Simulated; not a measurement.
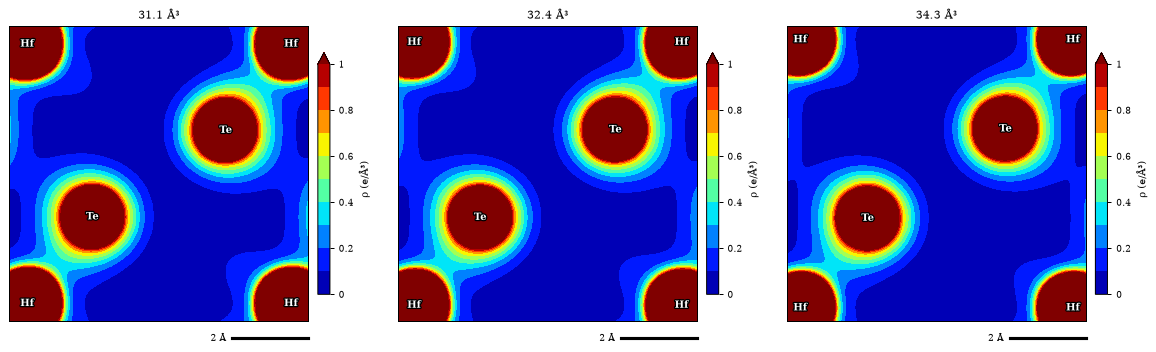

HfTe2. The valence charge density (pseudo) of cells scaled evenly to different volumes (given per atom above each panel), on the (110) plane of each (indices in the axes of the cell below), at one length scale and on one colour scale.

A structure from a database of computed crystals, not necessarily the ambient phase.

These are results of Kohn-Sham DFT of a periodic cell, rPW86-PBE with rVV10, built-in PAW, not measurements.

In a PAW calculation such maps are meaningful between the atoms, not at the nuclei.

The largest cell:

```xyz
3
Lattice="4.0707 0.0000 0.0000 -2.0354 3.5253 0.0000 0.0000 0.0000 7.1703" Properties=species:S:1:pos:R:3 pbc="T T T"
Hf    0.0000    0.0000    0.0000
Te    2.0354    1.1751    5.3971
Te    0.0000    2.3502    1.7732
```

| volume (Å³/atom) | Hf–Te contact in the plane (Å) | ρ at its midpoint (e/Å³) | pressure (GPa) | 
| --- | --- | --- | --- |
| 31.06 | 2.848 | 0.374 | 4.3 | 
| 32.36 | 2.887 | 0.356 | 1.5 | 
| 33.65 | 2.925 | ? | ? | 
| 34.30 | 2.944 | 0.332 | −1.8 | 

Q: What values belong in the row with question marks?

A: Over the known rows ln ρ falls by 1.24 per Å of Hf–Te distance (a least-squares line), which gives 0.340 e/Å³ at 2.925 Å; the calculation gives 0.340 e/Å³. For the pressure, a straight line in volume between the neighbouring rows gives −0.7 GPa; the calculation gives −0.8.

Run times: 4 timed runs behind this (inputs of 3 atoms) took 5 to 5.7 s of wall time each, on 2 threads of Arm Neoverse V2. Launch command: `dft run input.yaml --threads 2 --pin off --max-ram 5120MiB --backend cpu --events-out ev --progress --plain --runs-dir out`. The hosts were shared, so the times are rough. The program was a development build.
